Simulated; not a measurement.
A series of calculations on TiSb

### Relaxation

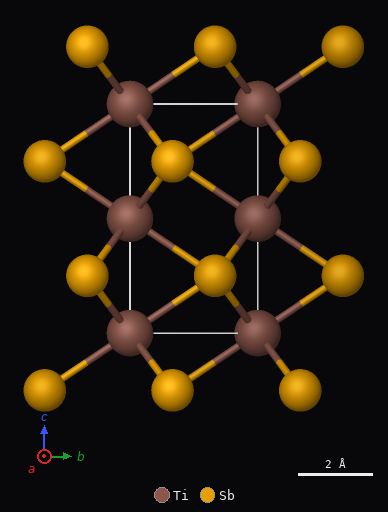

This is the input geometry for a relaxation of a crystal of TiSb (set up in P6_3/mmc). A ball-and-stick model of the cell of the calculation, seen along the a axis.

Case: volume × 1.03, shape and atoms relaxed.

All numbers below come from DFT PBEsol, scalar-relativistic, plane waves, PAW.

The input:
```yaml
crystal:
  lattice:
    - [4.0259912031, 0.0, 0.0]
    - [-2.0129956016, 3.4866106573, 0.0]
    - [0.0, 0.0, 6.2526055506]
  atoms:
    - { symbol: Ti, position: [0.0, 0.0, 0.0] }
    - { symbol: Ti, position: [0.0, 0.0, 0.5] }
    - { symbol: Sb, position: [0.3333333333, 0.6666666667, 0.25] }
    - { symbol: Sb, position: [0.6666666667, 0.3333333333, 0.75] }
basis:
  ecutwfc: 420
kpoints:
  mp_grid: { grid: [12, 12, 8] }
hamiltonian:
  xc: pbesol
scf:
  occupations: { method: gaussian, width: 0.1 }
output:
  forces: true
  stress: true
  eigenvalues: true
relax:
  adjacent_minimum: "off"
  f_tol: 0.01
  max_steps: 30
  cell: { stress_tol: 0.1, fix: [volume] }
```

Launched with:
```bash
dft run input.yaml --threads 1 --pin off --max-ram 2560MiB --backend cpu --events-out ev --progress --plain --runs-dir out
```

### Where does the relaxation end?

Over 1 accepted move (2 points after the start) the energy falls by 0.1 meV per atom. All forces vanish by symmetry, so only the cell relaxes. The pressure goes from −2.79 to −2.72 GPa. At 1 point the geometry stayed and the basis and grid were re-selected for the new cell (energy shift of less than 0.05 meV per atom at most each time). No atom moves by more than 0.005 Å relative to the cell. The drawn cell changes at constant volume: a = b 4.026 → 4.037 Å (+0.3 %), c 6.253 → 6.220 Å (−0.5 %). Near-neighbour distances that change, for instance: Ti1–Ti2 3.126 → 3.110 Å. The space group stays P6_3/mmc (No. 194). Cost: 39 s on 1 thread of Arm Neoverse V2 (shared host), peak memory 0.49 GiB.

### Relaxation

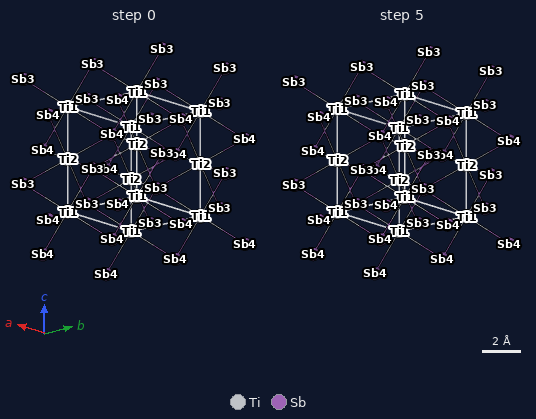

The structure of crystalline TiSb (set up in P6_3/mmc) before (left) and after (right) a relaxation, at one scale.

The picture is a ball-and-stick view of the cell of the calculation, seen from a free direction.

Computed with DFT PBEsol, scalar-relativistic, plane waves, PAW.

Input file:
```yaml
crystal:
  lattice:
    - [4.1032991169, 0.0, 0.0]
    - [-2.0516495585, 3.5535612746, 0.0]
    - [0.0, 0.0, 6.2836]
  atoms:
    - { symbol: Ti, position: [0.0, 0.0, 0.0] }
    - { symbol: Ti, position: [0.0, 0.0, 0.5] }
    - { symbol: Sb, position: [0.3333333333, 0.6666666667, 0.25] }
    - { symbol: Sb, position: [0.6666666667, 0.3333333333, 0.75] }
basis:
  ecutwfc: 420
kpoints:
  mp_grid: { grid: [12, 12, 8] }
hamiltonian:
  xc: pbesol
scf:
  occupations: { method: gaussian, width: 0.1 }
output:
  forces: true
  stress: true
  eigenvalues: true
  write_density: true
  write_potential: true
  elf: true
  volumetric_format: npy
relax:
  adjacent_minimum: "off"
  f_tol: 0.005
  max_steps: 80
  cell: { stress_tol: 0.05 }
```

Command:
```bash
dft run input.yaml --threads 1 --pin off --max-ram 2560MiB --backend cpu --events-out ev --progress --plain --runs-dir out
```

Q: Describe what moved and what it gained.

A: The energy falls by 32.6 meV per atom in 3 accepted moves (5 points after the start). All forces vanish by symmetry, so only the cell relaxes. The pressure goes from −6.14 to 0.00 GPa. The line search rejected the trial step at point 1 of the run, counted from 0. The SCF was repeated once at an unchanged geometry on a basis and grid sized afresh for the cell, which shifted the energy by 0.3 meV per atom at most. No atom moves by more than 0.005 Å relative to the cell. The volume changes by −7.0 %, with a = b 4.103 → 3.987 Å (−2.8 %), c 6.284 → 6.191 Å (−1.5 %). Among the contacts that change: Ti1–Sb3 2.843 → 2.774 Å, Ti1–Ti2 3.142 → 3.096 Å. The space group stays P6_3/mmc (No. 194).

### A change

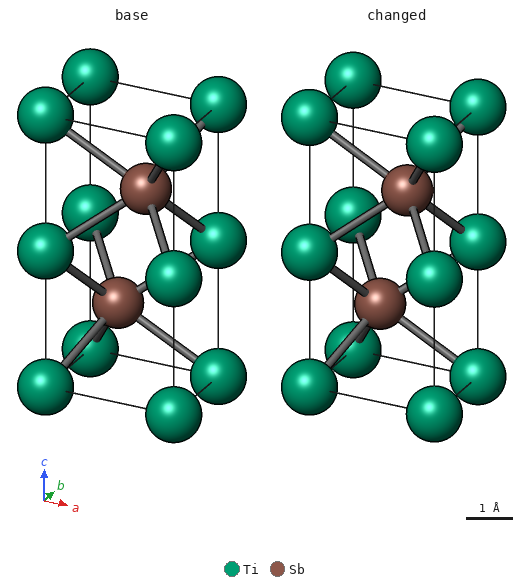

Left: crystalline TiSb (set up in P6_3/mmc). Right: the same structure after one change, at the same scale. Style: ball-and-stick. Shown: the cell of the calculation, slightly off an axis.

Computed with an electronic-structure code, DFT PBEsol, scalar-relativistic, plane waves, PAW. Settings: plane-wave cutoff 420 eV; k-point mesh 12 × 12 × 8; occupations gaussian; smearing width 0.1 eV; no spin polarisation.

Question: What was changed?

Answer: The volume is changed by −6.0 %. The cell's shape and the atoms are relaxed at that volume.

Question: What does the change do?

Answer: It costs 26.1 meV per atom. Pressure: 0.0 GPa before, 6.9 GPa after. The volume changes by −6.0 %, with a = b 3.987 → 3.882 Å (−2.6 %), c 6.191 → 6.139 Å (−0.9 %). No atom moves by more than 0.005 Å relative to the cell. Some distances before and after: Sb–Ti 2.774 → 2.716 Å. The space group stays P6_3/mmc (No. 194).
